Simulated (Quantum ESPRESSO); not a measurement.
# MnO₂: 7 runs along one coordinate

System: MnO₂ (6 atoms in the cell).
Method: Kohn-Sham DFT of a periodic cell, PBEsol, GBRV 1.5 PBEsol, spin-polarised (Quantum ESPRESSO 7.5).

The 7 runs differ only in the geometry, by an even scaling of the cell at fixed fractional positions. The structure derives from a Materials Project entry.

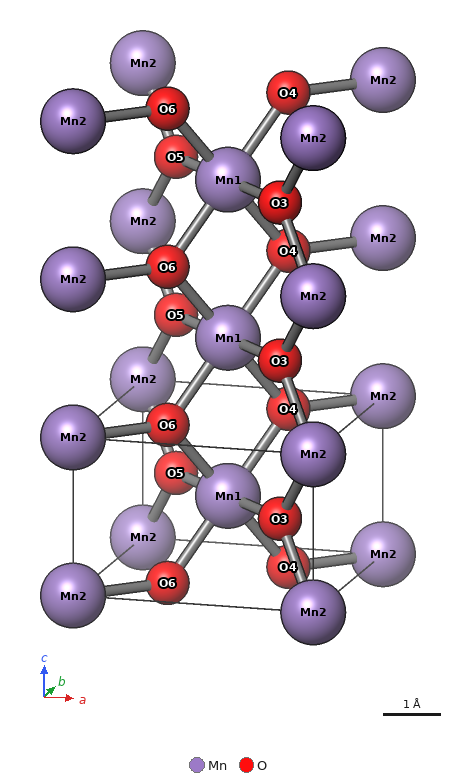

Figure 1. The structure of run 4 (ball-and-stick view of the cell of the calculation, repeated 1 × 1 × 3, seen slightly off an axis; atoms are numbered from 1 in the order of the input).

### Input of run 4
```
&CONTROL
  calculation = 'scf'
  prefix = 'pwscf'
  outdir = './tmp'
  pseudo_dir = './pseudo'
  tprnfor = .true.
  tstress = .true.
  disk_io = 'low'
/
&SYSTEM
  ibrav = 0
  celldm(1) = 8
  nat = 6
  ntyp = 2
  ecutwfc = 45
  ecutrho = 360
  nbnd = 40
  occupations = 'smearing'
  smearing = 'fd'
  degauss = 0.00367493
  nspin = 2
  starting_magnetization(1) = 0.2667
  starting_magnetization(2) = 0
/
&ELECTRONS
  conv_thr = 1.2d-09
  electron_maxstep = 120
  mixing_beta = 0.3
/
ATOMIC_SPECIES
Mn    54.9380 mn_pbesol_v1.5.uspp.F.UPF
O     15.9990 o_pbesol_v1.2.uspp.F.UPF
CELL_PARAMETERS alat
  1.0394482155588   0.0000000000000   0.0000000000000
  0.0000000000000   1.0394482155588   0.0000000000000
  0.0000000000000   0.0000000000000   0.6772490105695
ATOMIC_POSITIONS crystal
Mn     0.5000000000    0.5000000000    0.5000000000
Mn     0.0000000000    0.0000000000    0.0000000000
O      0.8049161500    0.1950838500    0.5000000000
O      0.6950838500    0.6950838500    0.0000000000
O      0.1950838500    0.8049161500    0.5000000000
O      0.3049161500    0.3049161500    0.0000000000
K_POINTS automatic
6 6 9 0 0 0
```

### File pp_density.in of run 4
```
&INPUTPP
  prefix = 'pwscf'
  outdir = './tmp'
  filplot = 'density.dat'
  plot_num = 0
/
&PLOT
  nfile = 1
  filepp(1) = 'density.dat'
  iflag = 3
  output_format = 6
  fileout = 'density.cube'
/
```

### File pp_potential.in of run 4
```
&INPUTPP
  prefix = 'pwscf'
  outdir = './tmp'
  filplot = 'potential.dat'
  plot_num = 11
/
&PLOT
  nfile = 1
  filepp(1) = 'potential.dat'
  iflag = 3
  output_format = 6
  fileout = 'potential.cube'
/
```

### File pp_spin.in of run 4
```
&INPUTPP
  prefix = 'pwscf'
  outdir = './tmp'
  filplot = 'spin.dat'
  plot_num = 6
/
&PLOT
  nfile = 1
  filepp(1) = 'spin.dat'
  iflag = 3
  output_format = 6
  fileout = 'spin.cube'
/
```

Command:
```bash
OMP_NUM_THREADS=1 mpirun -n 2 pw.x -nk 2 -in pw.in > pw.out
OMP_NUM_THREADS=1 mpirun -n 1 pp.x -in pp_density.in > pp_density.out
OMP_NUM_THREADS=1 mpirun -n 1 pp.x -in pp_potential.in > pp_potential.out
OMP_NUM_THREADS=1 mpirun -n 1 pp.x -in pp_spin.in > pp_spin.out
```

Lattice vectors (Å) and fractional positions of run 4:
```
   4.400418    0.000000    0.000000
   0.000000    4.400418    0.000000
   0.000000    0.000000    2.867078
Mn  0.500000  0.500000  0.500000
Mn  0.000000  0.000000  0.000000
O   0.804916  0.195084  0.500000
O   0.695084  0.695084  0.000000
O   0.195084  0.804916  0.500000
O   0.304916  0.304916  0.000000
```

Run 5 has the same physical settings and fractional positions; its lattice vectors (Å) are:
```
   4.429561    0.000000    0.000000
   0.000000    4.429561    0.000000
   0.000000    0.000000    2.886066
```

### Results, with one run withheld

```tsv
run	volume per atom (Å³)	free energy per atom, from the lowest run given (meV)	pressure (GPa)
1	8.698	21.68	15.12
2	8.883	7.60	8.64
3	9.068	0.67	2.84
4	9.253	0.00	−2.27
5	9.438	?	?
6	9.623	15.08	−11.01
7	9.808	29.63	−14.65
```

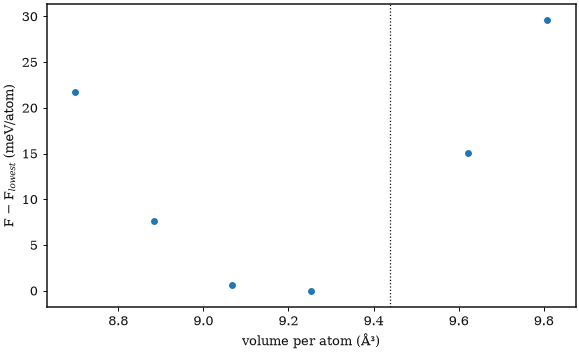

Figure 2. Free energy per atom of the runs given; the dotted line marks run 5.

Fit the runs given and predict run 5.

A cubic polynomial in V^(−2/3) (the Birch–Murnaghan form), fitted to the 6 runs given, misses them by at most 0.02 meV per atom. With x = V^(−2/3) − 0.22762 Å⁻², it reads F = −0.37542 − 300.51 x + 3.1361e+05 x² + 4.4765e+05 x³ (meV per atom). At run 5 it gives 5.02 meV per atom, and the run itself gives 5.02. The slope of the fit gives a pressure −dF/dV of −6.61 GPa there, and the run prints −6.88 GPa. The two needn't agree exactly: the fit is approximate, and the printed stress carries an error of its own. The fit has its minimum at 9.179 Å³ per atom, where V d²F/dV² gives 254 GPa. Cell shape and fractional positions are held, so this is the stiffness under even scaling; the relaxed bulk modulus wasn't computed.

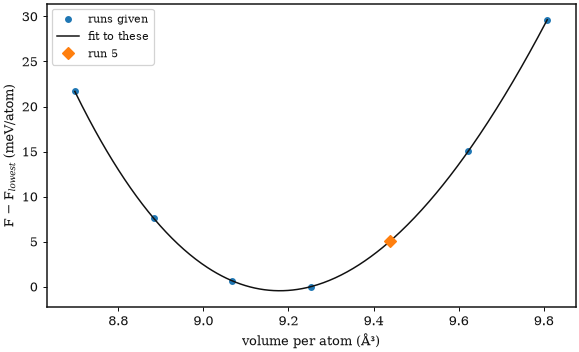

Figure 3. The fit and the withheld run.

### Some lines of the output (run 5)
```
[...]
     total energy              =    -551.22733505 Ry
     total energy              =    -551.23025629 Ry
     total energy              =    -551.23134509 Ry
     total energy              =    -551.23149682 Ry
     total energy              =    -551.23148983 Ry
     total energy              =    -551.23151319 Ry
     total energy              =    -551.23151386 Ry
     total energy              =    -551.23151401 Ry
     total energy              =    -551.23151420 Ry
     the Fermi energy is    10.4460 ev
!    total energy              =    -551.23151429 Ry
     The total energy is F=E-TS. E is the sum of the following terms:
     Computing stress (Cartesian axis) and pressure
          total   stress  (Ry/bohr**3)                   (kbar)     P=      -68.80
```

Time and hardware: 7 timed runs behind this (PBEsol single point; inputs of 6 atoms) took 62 to 70 s of wall time each (median 64 s), on 2 MPI ranks of Intel Xeon Platinum 8488C (Sapphire Rapids). The hosts were shared with other jobs.
